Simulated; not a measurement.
System: Mo₂C (space group P-3m1).

How it was computed, with an electronic-structure code: all-electron LAPW DFT, no spin polarisation; energies at scaled volumes of the given cell, shape and fractions fixed, counted from the fit's minimum, third-order Birch-Murnaghan fit. All runs: no spin polarisation.

k mesh 10×10×6; occupations Fermi–Dirac; smearing width 0.05 eV; potentials all electron LAPW, scalar relativistic.

Predict the pressure against volume, with one curve for each functional. The cases: r2SCAN; LDA.

The fitted equilibrium volumes, smallest first, are LDA 12.088, r2SCAN 12.495 Å³/atom. The fitted bulk moduli, smallest first, are r2SCAN 311.2, LDA 333.2 GPa. For r2SCAN, the pressure falls from 21.58 GPa at volume 11.76 Å³/atom to −16.24 GPa at 13.26 Å³/atom, and changes sign near 12.50 Å³/atom. For LDA, the pressure falls from 9.84 GPa at volume 11.76 Å³/atom to −25.19 GPa at 13.26 Å³/atom, and changes sign near 12.09 Å³/atom.

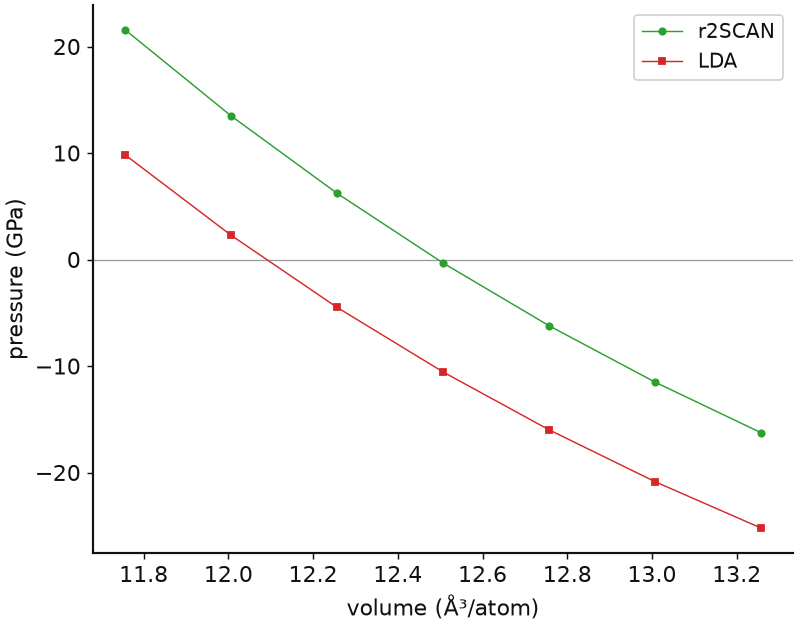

Limits of the calculation: the atomic fractions, and in a volume scan the shape, are frozen while scaling, which makes layered, chain and framework solids too stiff.

Wall times with 3 atoms in the input: LDA equation of state, 1.7 min; r2SCAN equation of state, 1.9 min. They ran on 2 threads of Arm Neoverse V2. This isn't a like-for-like benchmark. The hosts were shared, and the program was a development build.
